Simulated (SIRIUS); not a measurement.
# TiPbO3 (Pm-3m) in SIRIUS: reference runs

Reference runs on TiPbO3: the cell as given.

All numbers are computed with SIRIUS 7.10.0; they aren't measurements. Logs are shortened: lines on timing, memory, paths and dates and some standing lists are left out, and cuts for length are marked. The log counts tension as positive stress, the text compression.

## (1) Starting point

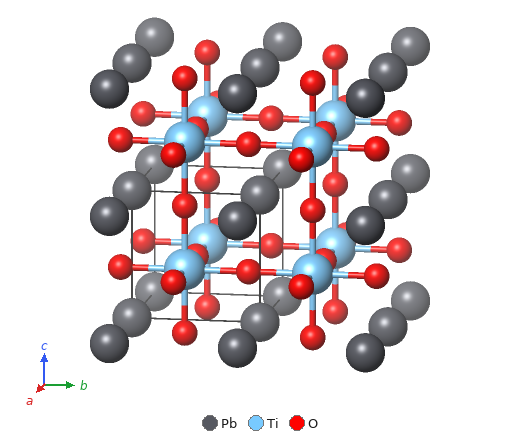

The structure, seen slightly off an axis (lead dark grey, titanium blue, oxygen red).

Measurements of this composition are mostly on another form, of space group No. 99.

## (2) Single point, PBE

sirius.json

```json
{
  "control": {
    "processing_unit": "cpu",
    "verbosity": 2,
    "num_bands_to_print": 32,
    "print_forces": true,
    "print_stress": true
  },
  "parameters": {
    "electronic_structure_method": "pseudopotential",
    "xc_functionals": ["XC_GGA_X_PBE", "XC_GGA_C_PBE"],
    "gk_cutoff": 9.2,
    "pw_cutoff": 18.4,
    "ngridk": [7, 7, 7],
    "shiftk": [0, 0, 0],
    "smearing": "fermi_dirac",
    "smearing_width": 0.0018374661,
    "num_bands": 32,
    "num_mag_dims": 0,
    "num_dft_iter": 100,
    "energy_tol": 1e-08,
    "density_tol": 1e-06
  },
  "iterative_solver": {
    "type": "davidson",
    "min_tolerance": 1e-09,
    "tolerance_scale": [0.1, 0.25]
  },
  "mixer": {
    "type": "anderson",
    "beta": 0.7,
    "max_history": 8
  },
  "settings": {
    "tol_ne": 1e-10,
    "pseudo_grid_cutoff": 6.5
  },
  "unit_cell": {
    "lattice_vectors": [
      [7.50041558522, 0.0, 0.0],
      [0.0, 7.50041558522, 0.0],
      [0.0, 0.0, 7.50041558522]
    ],
    "atom_coordinate_units": "lattice",
    "atom_types": ["Pb", "Ti", "O"],
    "atom_files": {
      "Ti": "Ti.json",
      "O": "O.json",
      "Pb": "Pb.json"
    },
    "atoms": {
      "Pb": [
        [0.0, 0.0, 0.0]
      ],
      "Ti": [
        [0.5, 0.5, 0.5]
      ],
      "O": [
        [0.0, 0.5, 0.5],
        [0.5, 0.5, 0.0],
        [0.5, 0.0, 0.5]
      ]
    }
  }
}
```

Potentials or basis: PseudoDojo 0.4.1 PBE standard (scalar relativistic).

The run is started by

```sh
> upf_to_json Ti.upf
> upf_to_json O.upf
> upf_to_json Pb.upf
> OMP_NUM_THREADS=1 sirius.scf --input=sirius.json --output=out.json --task=0
```

Log:

```text
[info] SIRIUS version : 7.10.0
[info] number of MPI ranks           : 1
[info] MPI grid                      : 1 1
[info] maximum number of OMP threads : 1
[fft] FFT context for density and potential
[fft] =====================================
[fft]   comm size                             : 1
[fft]   plane wave cutoff                     : 18.4
[fft]   grid size                             : 48 48 48   total : 110592
[fft]   grid limits                           : -23 24   -23 24   -23 24
[fft]   number of G-vectors within the cutoff : 22150
[fft]   local number of G-vectors             : 22150
[fft]   number of G-shells                    : 1167
[fft] FFT context for coarse grid
[fft] =====================================
[fft]   comm size                             : 1
[fft]   plane wave cutoff                     : 18.4
[fft]   grid size                             : 48 48 48   total : 110592
[fft]   grid limits                           : -23 24   -23 24   -23 24
[fft]   number of G-vectors within the cutoff : 22150
[fft]   local number of G-vectors             : 22150
[fft]   number of G-shells                    : 1167
[unit cell] lattice vectors
[unit cell]   a1 :       7.5004155852      0.0000000000      0.0000000000
[unit cell]   a2 :       0.0000000000      7.5004155852      0.0000000000
[unit cell]   a3 :       0.0000000000      0.0000000000      7.5004155852
[unit cell] reciprocal lattice vectors
[unit cell]   b1 :       0.8377116222      0.0000000000      0.0000000000
[unit cell]   b2 :       0.0000000000      0.8377116222      0.0000000000
[unit cell]   b3 :       0.0000000000      0.0000000000      0.8377116222
[unit cell] unit cell volume :       421.94513389 [a.u.^3]
[unit cell] 1/sqrt(omega)    :         0.04868240
[unit cell] MT volume        :         0.00000000 ( 0.00%)
[unit cell] IT volume        :       421.94513389 (100.00%)
[unit cell] number of atom types : 3
[unit cell] type id : 0 symbol : Pb mt_radius :  16.770000 num_atoms : 1
[unit cell] type id : 1 symbol : Ti mt_radius :  15.850000 num_atoms : 1
[unit cell] type id : 2 symbol :  O mt_radius :   9.350000 num_atoms : 3
[unit cell] total number of atoms : 5
[unit cell] number of symmetry classes : 3
[unit cell] number of PAW atoms : 0
[unit cell] atom id  type id  class id             position                      vector_field
[... 395 lines left out ...]
[find] Energy
[find] --------------------------------------------------------------------------------
[find] valence_eval_sum               :      -5.80821655
[find] <rho|V^{XC}>                   :     -35.09989100
[find] <rho|E^{XC}>                   :     -41.24610513
[find] <mag|B^{XC}>                   :       0.00000000
[find] <rho|V^{H}>                    :      68.31126838
[find] one-electron contribution      :     -39.01959394 (Ha),     -78.03918787 (Ry)
[find] hartree contribution           :      34.15563419
[find] xc contribution                :     -41.24610513
[find] ewald contribution             :    -133.42047467
[find] PAW contribution               :       0.00000000
[find] smearing (-TS)                 :      -0.00000000
[find] SCF correction                 :       0.00000534
[find] Total energy                   :    -179.53053421 (Ha),    -359.06106841 (Ry)
[find] Free energy (E-TS)             :    -179.53053421 (Ha),    -359.06106841 (Ry)
[find] band gap (eV)                  :       1.86901005
[find] Efermi                         :       0.41872891
[ground_state] === stress tensor components [kbar] ===
[ground_state] === stress_kin ===
[ground_state] -42103.105491    0.000000    0.000000
[ground_state]     0.000000-42103.105491    0.000000
[ground_state]     0.000000    0.000000-42103.105491
[ground_state] === stress_har ===
[ground_state] -7938.578102    0.000000    0.000000
[ground_state]     0.000000-7938.578102   -0.000000
[ground_state]     0.000000   -0.000000-7938.578102
[ground_state] === stress_ewald ===
[ground_state] 31010.077359    0.000000   -0.000000
[ground_state]     0.00000031010.077359    0.000000
[ground_state]    -0.000000    0.00000031010.077359
[ground_state] === stress_vloc ===
[ground_state]   456.380738    0.000000    0.000000
[ground_state]     0.000000  456.380738   -0.000000
[ground_state]     0.000000   -0.000000  456.380738
[ground_state] === stress_xc ===
[ground_state] -3937.677514    0.000000    0.000000
[ground_state]     0.000000-3937.677514    0.000000
[ground_state]     0.000000    0.000000-3937.677514
[ground_state] === stress_core ===
[ground_state] 11164.721586    0.000000    0.000000
[ground_state]     0.00000011164.721586    0.000000
[ground_state]     0.000000    0.00000011164.721586
[ground_state] === stress_nonloc ===
[ground_state] 11353.996153    0.000000    0.000000
[ground_state]     0.00000011353.996153   -0.000000
[ground_state]     0.000000   -0.00000011353.996153
[ground_state] === stress_us_nl ===
[ground_state] 11353.996153    0.000000    0.000000
[ground_state]     0.00000011353.996153   -0.000000
[ground_state]     0.000000   -0.00000011353.996153
[ground_state] === stress_total ===
[ground_state]     5.814729    0.000000    0.000000
[ground_state]     0.000000    5.814729   -0.000000
[ground_state]     0.000000   -0.000000    5.814729
[ground_state] ==== total Forces in Ha/bohr =====
[ground_state] atom:    0, force:       0.0000000      0.0000000      0.0000000
[ground_state] atom:    1, force:       0.0000000      0.0000000      0.0000000
[ground_state] atom:    2, force:       0.0000000      0.0000000      0.0000000
[ground_state] atom:    3, force:       0.0000000      0.0000000      0.0000000
[ground_state] atom:    4, force:       0.0000000      0.0000000      0.0000000
[ground_state] ==== ultrasoft contribution from Qij =====
[ground_state] atom:    0, force:       0.0000000      0.0000000      0.0000000
[ground_state] atom:    1, force:       0.0000000      0.0000000      0.0000000
[ground_state] atom:    2, force:       0.0000000      0.0000000      0.0000000
[ground_state] atom:    3, force:       0.0000000      0.0000000      0.0000000
[ground_state] atom:    4, force:       0.0000000      0.0000000      0.0000000
[ground_state] ==== non-local contribution from Beta-projector =====
[ground_state] atom:    0, force:       0.0000000      0.0000000      0.0000000
[ground_state] atom:    1, force:       0.0000000      0.0000000      0.0000000
[ground_state] atom:    2, force:       0.0000000      0.0000000      0.0000000
[ground_state] atom:    3, force:       0.0000000      0.0000000      0.0000000
[ground_state] atom:    4, force:       0.0000000      0.0000000      0.0000000
[ground_state] ==== contribution from local potential =====
[ground_state] atom:    0, force:       0.0000000      0.0000000      0.0000000
[ground_state] atom:    1, force:       0.0000000      0.0000000      0.0000000
[ground_state] atom:    2, force:       0.0000000      0.0000000      0.0000000
[ground_state] atom:    3, force:       0.0000000      0.0000000      0.0000000
[ground_state] atom:    4, force:       0.0000000      0.0000000      0.0000000
[ground_state] ==== contribution from core density =====
[ground_state] atom:    0, force:       0.0000000      0.0000000      0.0000000
[ground_state] atom:    1, force:       0.0000000      0.0000000      0.0000000
[ground_state] atom:    2, force:       0.0000000      0.0000000      0.0000000
[ground_state] atom:    3, force:       0.0000000      0.0000000      0.0000000
[ground_state] atom:    4, force:       0.0000000      0.0000000      0.0000000
[ground_state] ==== Ewald forces from ions =====
[ground_state] atom:    0, force:       0.0000000      0.0000000      0.0000000
[ground_state] atom:    1, force:       0.0000000      0.0000000      0.0000000
[ground_state] atom:    2, force:       0.0000000      0.0000000      0.0000000
[ground_state] atom:    3, force:       0.0000000      0.0000000      0.0000000
[ground_state] atom:    4, force:       0.0000000      0.0000000      0.0000000
[~DFT_ground_state] local op. applied: 21528
[~DFT_ground_state] evp. work count: 2944.53
[~DFT_ground_state] number of iterative solver steps: 1197
```

It took 2.1 min on 1 thread of Arm Neoverse V1, shared host; peak memory 0.48 GiB.

What came out:

```
Free energy            : -4885.2747 eV
Pressure               : -0.6 GPa
Band gap on the k mesh : 1.87 eV
```

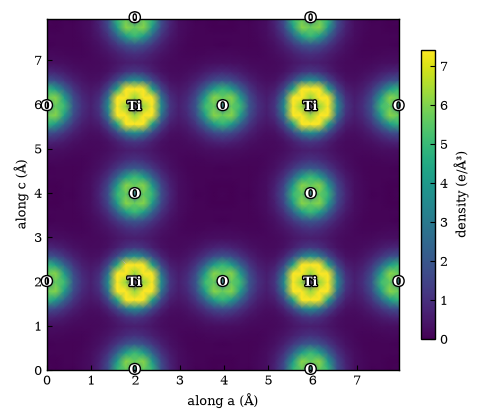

Electron density as the program wrote it (valence pseudo-density with augmentation) in the ac plane at y = 0.500 (fractional), which holds Ti and O.

Caveat: spin-orbit coupling is left out, which moves the levels of the heavy elements; an odd mesh through Γ misses points on the zone boundary, where band edges often lie. Expect the measured gap to be larger: semilocal functionals such as PBE lack the derivative discontinuity.
